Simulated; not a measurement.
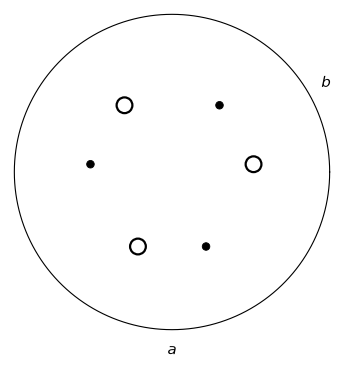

Stereographic projection: filled dots lie in the upper hemisphere, open rings in the lower. The c axis points at the viewer. The poles are all faces of one general form. Computed from the symmetry operations of a computed or model structure of composition HgS.

Question: Identify the point group and its elements.

Answer: 32 (D3), order 6, trigonal system: one threefold axis, three twofold axes.

Question: Can such a crystal be piezoelectric, pyroelectric or chiral?

Answer: It is not centrosymmetric; not polar, but piezoelectricity is allowed; it has proper rotations alone, so the crystal is chiral.

The r2SCAN+rVV10 relaxation behind this (6 atoms in its input) needed 1.7 min on 2 threads of AMD EPYC 7R13 (Zen 3), with a peak memory of 1 GiB. The host was shared with other jobs. The program was a development build.
